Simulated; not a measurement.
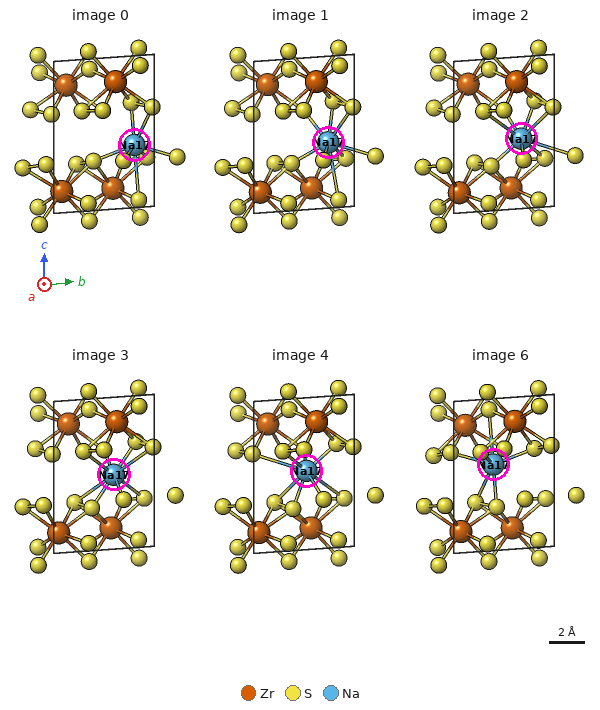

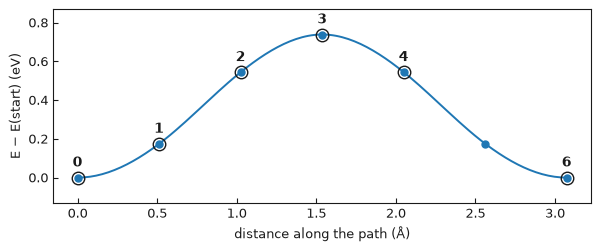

A nudged-elastic-band calculation for a defect cell of composition NaZr₄S₁₂ (cell charge +1) (17 atoms in the cell). Images are numbered from 0 (start) to 6 (end). A ball-and-stick model of the simulation cell (origin moved), seen along the a axis. The moving atom is ringed, with any periodic copies. Bonds to atoms that aren't drawn are left out.

Level of theory: DFT PBE+D3(BJ), scalar-relativistic, plane waves, PAW.

The input:
```yaml
crystal:
  lattice:
    - [-5.0855086177, 3.6094684657, -0.0218585681]
    - [-5.0855086177, -3.6094684657, -0.0218585681]
    - [-1.1283848425, 0.0, 8.8280334647]
  atoms:
    - { symbol: Zr, position: [0.7327872711, 0.9827960602, 0.6513495873] }
    - { symbol: Zr, position: [0.2399595145, 0.48999005, 0.6483587195] }
    - { symbol: Zr, position: [0.2659612212, 0.0262900496, 0.3489826381] }
    - { symbol: Zr, position: [0.7762629109, 0.5159890329, 0.3489700134] }
    - { symbol: S, position: [0.4214697814, 0.6715241451, 0.2038204068] }
    - { symbol: S, position: [0.9334458186, 0.1834837799, 0.1714699943] }
    - { symbol: S, position: [0.577893596, 0.2965691588, 0.8362268528] }
    - { symbol: S, position: [0.0465358318, 0.8279256467, 0.8362398704] }
    - { symbol: S, position: [0.5123682285, 0.2566316486, 0.4437140769] }
    - { symbol: S, position: [0.0066218323, 0.762379926, 0.4437045571] }
    - { symbol: S, position: [0.4968753848, 0.746883033, 0.5592640724] }
    - { symbol: S, position: [0.9961833908, 0.2462130685, 0.5600669145] }
    - { symbol: S, position: [0.3457673102, 0.1289394077, 0.8243437032] }
    - { symbol: S, position: [0.8789581935, 0.5957529509, 0.8243647944] }
    - { symbol: S, position: [0.6305881798, 0.8806026654, 0.1643430399] }
    - { symbol: S, position: [0.1393569345, 0.3893471182, 0.1646940081] }
    - { symbol: Na, position: [0.4537957578, 0.7038034295, 0.9229880493] }
total_charge: 1
basis:
  ecutwfc: 420
  xc_grid: 2
kpoints:
  mp_grid: { grid: [3, 3, 2], shift: [0.0, 0.0, 0.5] }
hamiltonian:
  xc: pbe
  dispersion: d3bj
scf:
  occupations: { method: gaussian, width: 0.02 }
output:
  forces: true
neb:
  images: 5
  f_tol: 0.05
  max_iterations: 70
  order_check: false
  final_atoms:
    - { symbol: Zr, position: [0.7340387788, 0.9737099504, 0.6510173619] }
    - { symbol: Zr, position: [0.2237370891, 0.4840109671, 0.6510299866] }
    - { symbol: Zr, position: [0.2672127289, 0.0172039398, 0.3486504127] }
    - { symbol: Zr, position: [0.7600404855, 0.51000995, 0.3516412805] }
    - { symbol: S, position: [0.422106404, 0.7034308412, 0.1637731472] }
    - { symbol: S, position: [0.9534641682, 0.1720743533, 0.1637601296] }
    - { symbol: S, position: [0.5785302186, 0.3284758549, 0.7961795932] }
    - { symbol: S, position: [0.0665541814, 0.8165162201, 0.8285300057] }
    - { symbol: S, position: [0.5031246152, 0.253116967, 0.4407359276] }
    - { symbol: S, position: [0.0038166092, 0.7537869315, 0.4399330855] }
    - { symbol: S, position: [0.4876317715, 0.7433683514, 0.5562859231] }
    - { symbol: S, position: [0.9933781677, 0.237620074, 0.5562954429] }
    - { symbol: S, position: [0.3694118202, 0.1193973346, 0.8356569601] }
    - { symbol: S, position: [0.8606430655, 0.6106528818, 0.8353059919] }
    - { symbol: S, position: [0.6542326898, 0.8710605923, 0.1756562968] }
    - { symbol: S, position: [0.1210418065, 0.4042470491, 0.1756352056] }
    - { symbol: Na, position: [0.5462042422, 0.2961965705, 1.0770119507] }
```

Launched with:
```bash
dft run input.yaml --threads 4 --pin off --max-ram 10240MiB --backend cpu --events-out ev --progress --plain --runs-dir out
```

> Describe the mechanism and the energy profile.

The Na atom travels furthest, 2.68 Å from end to end, roughly along [1 −3 1], on a straight line. At the highest image its nearest neighbour (S) is 2.33 Å away, against 2.48 Å at the start, and the surrounding atoms stand up to 0.31 Å off the mean of their end positions. The two ends have the same energy, and the highest point, image 3, lies 0.74 eV above the start. The band converged in 7 iterations. The largest component of the band force went from 4.3 to 0.033 eV/Å. The climbing image converged on the top of the path. Its curvatures weren't checked.

Limits of the set-up: the periodic images lie only 6.2 Å apart, so the values are limited by the cell's size; the cell is charged, on a uniform background, and energies carry no finite-size correction.

Cost: 8 min on 4 threads of Intel(R) Xeon(R) Processor @ 2.50GHz (Skylake/Cascade Lake) (shared host), peak memory 1.9 GiB.
